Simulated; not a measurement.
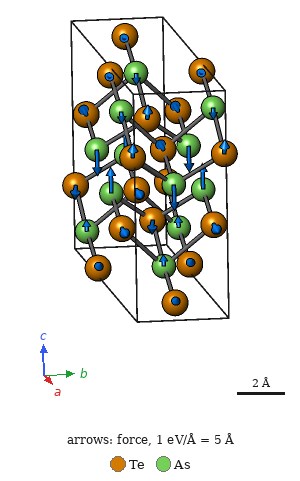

Starting geometry of solid Te3As2 (set up in C2/m) with the computed forces as blue arrows. The picture is a ball-and-stick view of the conventional cell (2 times the calculation's cell), seen slightly off an axis. Lengths and directions refer to the drawn axes.

The run lets cell and atoms move.

The calculation used an electronic-structure code, Kohn-Sham DFT of a periodic cell, PBE, built-in PAW.

The input:
```yaml
crystal:
  lattice:
    - [7.17865, -2.00995, 0.0]
    - [7.17865, 2.00995, 0.0]
    - [-0.8811692412, 0.0, 9.859702925]
  atoms:
    - { symbol: Te, position: [0.6256, 0.6256, 0.9645] }
    - { symbol: Te, position: [0.3744, 0.3744, 0.0355] }
    - { symbol: Te, position: [0.2223, 0.2223, 0.661] }
    - { symbol: Te, position: [0.7777, 0.7777, 0.339] }
    - { symbol: Te, position: [0.9711, 0.9711, 0.7132] }
    - { symbol: Te, position: [0.0289, 0.0289, 0.2868] }
    - { symbol: As, position: [0.3867, 0.3867, 0.5594] }
    - { symbol: As, position: [0.6133, 0.6133, 0.4406] }
    - { symbol: As, position: [0.7974, 0.7974, 0.8592] }
    - { symbol: As, position: [0.2026, 0.2026, 0.1408] }
hamiltonian:
  xc: pbe
  pseudopotentials: { kind: paw }
kpoints:
  mp_grid: { grid: [5, 5, 3] }
scf:
  occupations: { method: fermi_dirac, width: 0.05 }
output:
  forces: true
  stress: true
  eigenvalues: true
  write_density: true
  write_potential: true
  elf: true
  volumetric_format: npy
relax:
  f_tol: 0.01
  max_steps: 40
  cell: { stress_tol: 0.05, p_target: 20.0 }
```

Run as
```bash
dft run input.yaml --threads 4 --pin off --max-ram 11264MiB --backend cpu --events-out ev --progress --plain --runs-dir out
```

### Is this structure relaxed? If not, where do the atoms go?

It isn't relaxed: the largest force vector, on As atoms, is 0.23 eV/Å. The final displacements follow the starting forces only in part (cosine between the two patterns 0.41). The largest moves relative to the cell, 0.54 Å, are those of Te atoms. By element the largest moves are Te 0.54 Å, As 0.47 Å. The volume changes by −24.6 %, with a 14.357 → 13.574 Å (−5.5 %), b 4.020 → 3.753 Å (−6.6 %), c 9.899 → 8.427 Å (−14.9 %), β 95.1° → 91.8°. Near-neighbour distances that change, for instance: Te–Te 4.374 → 3.446 Å, As–Te 4.058 → 3.244 Å, Te–Te 3.735 → 2.935 Å, Te–Te 3.764 → 3.101 Å. New bonds form: Te–Te (3.74 → 2.94 Å), Te–Te (3.76 → 3.10 Å). Bond angles that change, for instance: Te–As–Te 173.3° → 149.3°, Te–As–Te 88.0° → 68.8°, Te–As–Te 94.6° → 110.9°. The space group stays C2/m (No. 12). The energy rises by 3.866 eV per cell of the calculation in 14 accepted moves (17 points after the start). With the target pressure of 20 GPa, the enthalpy E + pV changes by −4.872 eV per cell of the calculation. Largest force component: 0.23 eV/Å at the start, 0.0059 eV/Å at the end. Pressure: 2.01 GPa at the start and 19.96 GPa at the end. The line search rejected the trial steps at points 5, 10 of the run, counted from 0. The SCF was repeated once at an unchanged geometry on a basis and grid sized afresh for the cell, which shifted the energy by 9.0 meV per cell of the calculation at most.

Time and hardware: the PBE cell relaxation behind this (10 atoms in its input) took 4.2 min (wall time) on 4 threads of Arm Neoverse V1, with a peak memory of 1.2 GiB. The host was shared, and the program was a development build.
